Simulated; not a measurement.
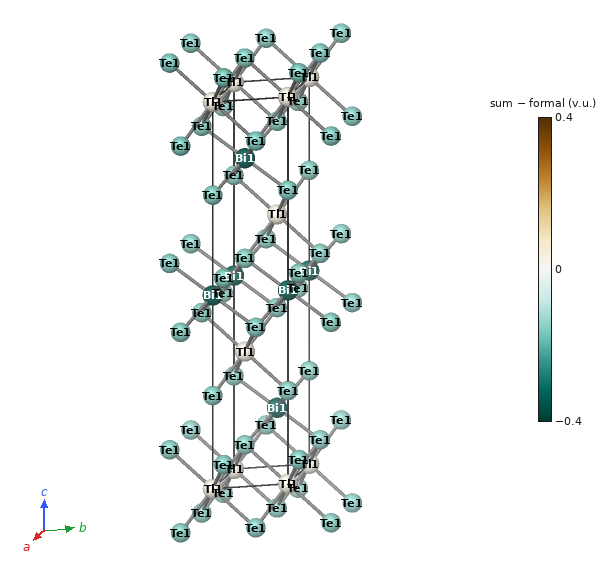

Atoms of TlBiTe2 (R-3m) coloured by their computed bond-valence sum less the size of their formal valence (view slightly off an axis).

Bond valence s = exp((R0 − d)/b), R0 fitted to published crystal structures with b = 0.37 Å; R0 in Å: Tl+–Te 2.794; Bi3+–Te 2.884.

Source of the atomic positions: a calculation's input that goes back to an entry of the Crystallography Open Database (an earlier step may have relaxed or displaced it).

```xyz
12
Lattice="4.5966 0.0000 0.0000 -2.2983 3.9808 0.0000 0.0000 0.0000 23.7695" Properties=species:S:1:pos:R:3 pbc="T T T"
Tl    0.0000    0.0000    0.0000
Bi    2.2983    1.3269   19.8079
Te    0.0000    0.0000   18.0437
Te    0.0000    2.6538   21.5721
Tl    2.2983    1.3269    7.9232
Bi    0.0000    2.6538    3.9616
Te    2.2983    1.3269    2.1974
Te    0.0000    0.0000    5.7258
Tl    0.0000    2.6538   15.8463
Bi    0.0000    0.0000   11.8847
Te    0.0000    2.6538   10.1205
Te    2.2983    1.3269   13.6490
```

Site labels: Tl1 at 0.000, 0.000, 0.000; Bi1 at 0.667, 0.333, 0.833; Te1 at 0.000, 0.000, 0.759.

### Which site departs most from its formal valence?

Bi1, whose sum is 2.65 against 3: it is underbonded, its bonds being long for the ion.

### Give the sums of all sites.

| site | x, y, z | formal valence | bond-valence sum | difference |
| --- | --- | --- | --- | --- |
| Tl1 | 0.000, 0.000, 0.000 | +1 | 1.03 | 0.03 |
| Bi1 | 0.667, 0.333, 0.833 | +3 | 2.65 | -0.35 |
| Te1 | 0.000, 0.000, 0.759 | −2 | 1.84 | -0.16 |

### Is the structure strained by this measure?

The global instability index (root mean square of the differences over all atoms) is 0.21 v.u.: above 0.2, which by the usual rule of thumb marks a strained structure, or a parameter that doesn't suit the bond. The cell was not relaxed for this table, and a volume that is off by a few per cent shifts all sums together.
